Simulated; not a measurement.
**Yb: 5 runs along one coordinate**

System: Yb (P6₃/mmc, 2 atoms in the cell).
Method: Kohn-Sham DFT of a periodic cell, PBE, built-in PAW, spin-polarised.

The 5 runs differ only in the geometry, by an even scaling of the cell at fixed fractional positions. The structure derives from an entry of the Crystallography Open Database.

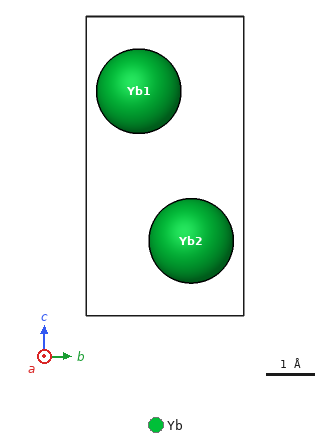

Figure 1. The structure of run 3 (spheres-only view of the cell of the calculation, along the a axis; atoms are numbered from 1 in the order of the input).

### Input of run 3
```yaml
crystal:
  lattice:
    - [3.8538596181, 0.0, 0.0]
    - [-1.926929809, 3.3375403318, 0.0]
    - [0.0, 0.0, 6.3430403194]
  atoms:
    - { symbol: Yb, position: [0.6666666667, 0.3333333333, 0.75], spin: 1.0 }
    - { symbol: Yb, position: [0.3333333333, 0.6666666667, 0.25], spin: 1.0 }
hamiltonian:
  xc: pbe
  pseudopotentials: { kind: paw }
magnetization:
  spin_polarized: true
kpoints:
  mp_grid: { grid: [8, 8, 4] }
scf:
  occupations: { method: fermi_dirac, width: 0.05 }
output:
  forces: true
  stress: true
  eigenvalues: true
```

Command:
```bash
dft run input.yaml --threads 2 --pin off --max-ram 5120MiB --backend cpu --events-out ev --progress --plain --runs-dir out
```

Run 2 differs from it as follows:
```diff
-    - [3.8538596181, 0.0, 0.0]
-    - [-1.926929809, 3.3375403318, 0.0]
-    - [0.0, 0.0, 6.3430403194]
+    - [3.8274624909, 0.0, 0.0]
+    - [-1.9137312454, 3.3146797491, 0.0]
+    - [0.0, 0.0, 6.2995934742]
```

### Results, with one run withheld

```tsv
run	volume per atom (Å³)	free energy per atom, from the lowest run given (meV)	pressure (GPa)
1	39.128	0.00	−1.51
2	39.961	?	?
3	40.793	18.13	−1.96
4	41.626	28.86	−2.16
5	43.291	53.10	−2.50
```

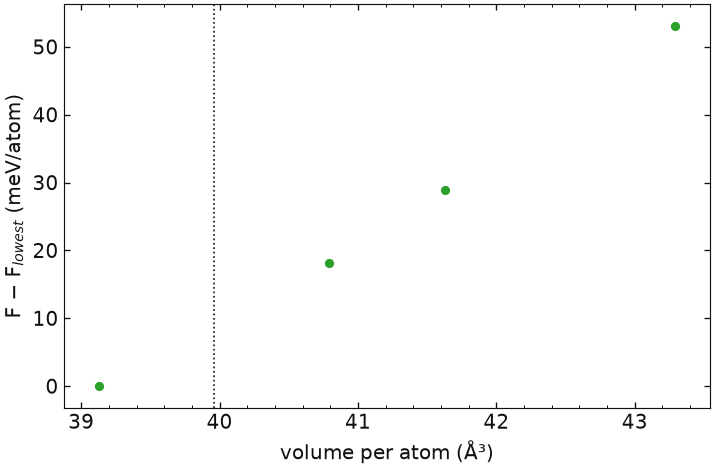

Figure 2. Free energy per atom of the runs given; the dotted line marks run 2.

Fit the runs given and predict run 2.

A quadratic polynomial in V^(−2/3) (the Birch–Murnaghan form), fitted to the 4 runs given, misses them by at most 0.01 meV per atom. With x = V^(−2/3) − 0.08388 Å⁻², it reads F = 22.777 − 9449.5 x + 5.3858e+05 x² (meV per atom). At run 2 it gives 8.46 meV per atom, and the run itself gives 8.47. The slope of the fit gives a pressure −dF/dV of −1.75 GPa there, and the run prints −1.75 GPa. The fit has no minimum inside this range.

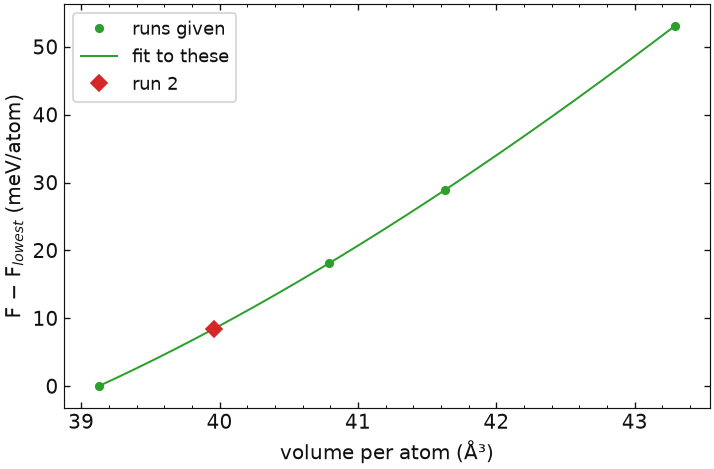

Figure 3. The fit and the withheld run.

### Output, shortened to warnings, some set-up lines, iterations and results (run 2)
```
Warning: where an SCF of this run starts from atoms to list the orders of its open shells, Yb (sites 0, 1, from 0) starts with 0.44 μB on its 4f shell and 0.44 μB on its 5d shell, in the place of the 1.00 μB that the deck gives it: its open shells can hold no more by Hund's first rule. To start from spheres of the given moment, type scf.initial_density.shell_occupations: []
WARN: the starting moments were not kept: the SCF closed with an absolute magnetisation of 4.3e-5 μB, where they sum to 2 μB in size (2 sites). That is at most 0.1 of that sum. Measured as dr2_m measures the in/out step, that magnetisation stands 1.7e-10 eV from none, at or under the dr2_threshold of 1.0e-7 eV: it is no larger than a step whose dr2_m would equal this threshold. The system may …
Basis set: ecut = 420 eV, 1545 PW (Γ), exchange–correlation on 54×54×90 points (8 copies of the dense FFT grid, shifted against one another)
Symmetry: 24 space group operations
k-points: 30 of 256
Initial density: superposition of atomic densities (chi_scale 0.1, normalization cell)
[...]
SCF iter   1: F=—  HF=-27589.719818 eV  |F-HF|=—  |Δ(HF+E_count)|=         —  Δρ=2.72e-2 (↑2.72e-2 ↓2.30e-2)  dr2=8.80e-2  dr2_m=4.50e-1  M=0.662 μB ∫|m|=0.662 μB  β_m=0.30  …
SCF iter   2: F=—  HF=-27589.744851 eV  |F-HF|=—  |Δ(HF+E_count)|=   2.50e-2  Δρ=2.05e-2 (↑2.05e-2 ↓2.05e-2)  dr2=4.92e-2  dr2_m=2.99e-1  M=0.544 μB ∫|m|=0.544 μB  β_m=0.52  …
SCF iter   3: F=—  HF=-27590.012737 eV  |F-HF|=—  |Δ(HF+E_count)|=   2.68e-1  Δρ=8.21e-3 (↑8.21e-3 ↓3.49e-3)  dr2=1.74e-2  dr2_m=2.36e-2  M=0.153 μB ∫|m|=0.208 μB  β_m=0.49  …
SCF iter   4: F=—  HF=-27589.950566 eV  |F-HF|=—  |Δ(HF+E_count)|=   6.22e-2  Δρ=6.71e-3 (↑6.71e-3 ↓2.47e-3)  dr2=5.57e-2  dr2_m=3.94e-3  M=0.074 μB ∫|m|=0.177 μB  β_m=0.74  …
SCF iter   5: F=—  HF=-27589.973286 eV  |F-HF|=—  |Δ(HF+E_count)|=   2.27e-2  Δρ=2.94e-3 (↑2.94e-3 ↓2.73e-3)  dr2=2.60e-2  dr2_m=5.85e-5  M=0.086 μB ∫|m|=0.145 μB  β_m=0.87  …
[... 6 lines ...]
SCF iter  12: F=—  HF=-27590.002616 eV  |F-HF|=—  |Δ(HF+E_count)|=   1.49e-5  Δρ=1.45e-5 (↑9.93e-6 ↓1.45e-5)  dr2=3.27e-7  dr2_m=2.43e-8  M=0.002 μB ∫|m|=0.003 μB  β_m=1.00  …
SCF iter  13: F=—  HF=-27590.002617 eV  |F-HF|=—  |Δ(HF+E_count)|=   1.09e-6  Δρ=3.62e-6 (↑3.62e-6 ↓3.28e-6)  dr2=8.05e-9  dr2_m=7.86e-9  M=0.001 μB ∫|m|=0.001 μB  β_m=1.00  …
SCF iter  14: F=-27590.002618 eV  HF=-27590.002618 eV  |F-HF|=8.28e-9  |Δ(HF+E_count)|=   1.25e-7  Δρ=2.16e-6 (↑1.90e-6 ↓2.16e-6)  dr2=1.03e-8  dr2_m=3.02e-10  M=0.000 μB …
SCF iter  15: F=-27590.002618 eV  HF=-27590.002618 eV  |F-HF|=9.13e-10  |Δ(HF+E_count)|=   4.52e-9  Δρ=6.78e-7 (↑5.52e-7 ↓6.78e-7)  dr2=9.54e-10  dr2_m=3.29e-11  M=-0.000 μB …
SCF 1 converged in 15 iterations: F = -27590.002618 eV  dr2 = 9.54e-10
WARN: the starting moments were not kept: the SCF closed with an absolute magnetisation of 4.3e-5 μB, where they sum to 2 μB in size (2 sites). That is at most 0.1 of that sum. Measured as dr2_m measures the in/out step, that magnetisation stands 1.7e-10 eV from none, at or under the dr2_threshold …
SCF converged after 15 iterations
Magnetization: -0.0000 μB (24.0000 up, 24.0000 down)
Absolute magnetization: 0.0000 μB (∫|ρ↑−ρ↓|, with the PAW one-centre terms)
Spin contamination: 0.0000 ħ² per cell (⟨S²⟩ above its minimum at these occupations)
Per-site moments (μB) at R_I (Å): [(-1.3983374471944913e-6, 1.5788282774839932), (-1.398337447433748e-6, 1.5788282774839932)]
Free energy (F): -27590.002618 eV
Harris-Foulkes:  -27590.002618 eV  (|F-HF|=9.13e-10)
Internal energy: -27589.971204 eV  (E = F + TS)
E sigma→0 (E₀):  -27589.986911 eV
Entropy (-TS):   -0.031414 eV (-15.707 meV/atom)
Fermi energy:    9.405155 eV
--- Per-component energies (eV) ---
  E_band       = -61.404453
  E_kinetic    = 702.635308
  E_local      = -13020.081119  (includes V_loc(G=0)·N_el)
  E_nonlocal   = 1107.780185
  E_hartree    = 5661.792391
  E_xc         = -323.480360
  E_vxc        = -402.503388  (∫ρ·V_xc dr)
  E_paw        = -14711.876231  (= ΣΔE_a)
  E_vpaw       = 227.184430  (= ΣTr[D̂ρ^β])
[...]
```

The program warns: starting moments were lost or changed.
